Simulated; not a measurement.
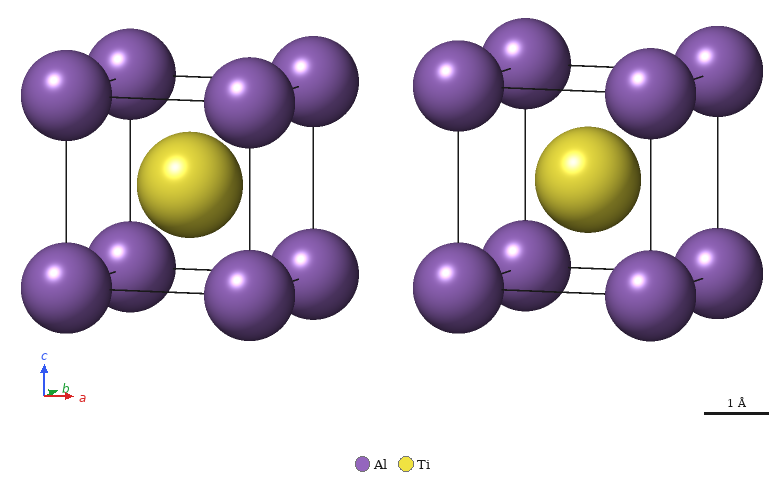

Two geometries of a crystal of TiAl (set up in Pm-3m) (coarse preliminary run), drawn at one scale. One is the start of a relaxation, the other its converged end. Style: spheres-only. Shown: the cell of the calculation, slightly off an axis.

Computed with an electronic-structure code, DFT PBE, scalar-relativistic, plane waves, PAW. Set-up: plane-wave cutoff 420 eV; k-point mesh 6 × 6 × 6; occupations gaussian; smearing width 0.1 eV; no spin polarisation; cell and atoms relaxed; force threshold 0.05 eV/Å; at most 80 steps.

Which geometry has the lower energy?

The right one is the relaxed one. Case: the second end member. After 1 accepted move (2 points after the start) the energy has fallen by 0.276 eV per cell of the calculation. All forces vanish by symmetry, so only the cell relaxes. Pressure: 22.44 GPa at the start and 0.47 GPa at the end. The SCF was repeated once at an unchanged geometry on a basis and grid sized afresh for the cell, which shifted the energy by 2.5 meV per cell of the calculation at most. No atom moves by more than 0.005 Å relative to the cell. The drawn cell changes as follows: a = b = c 3.031 → 3.180 Å (+4.9 %); the volume changes by +15.5 %. Among the contacts that change: Ti–Ti 3.031 → 3.180 Å, Al–Ti 2.625 → 2.754 Å. The space group stays Pm-3m (No. 221).

Time and hardware: the PBE cell relaxation behind this (2 atoms in its input) needed 1.5 s of wall time on 2 threads of Intel Xeon Platinum 8259CL (Skylake/Cascade Lake), with a peak memory of 0.36 GiB. The command was `dft run input.yaml --threads 2 --pin off --max-ram 5120MiB --backend cpu --events-out ev --progress --plain --runs-dir out`. The host was shared, and the program was a development build.
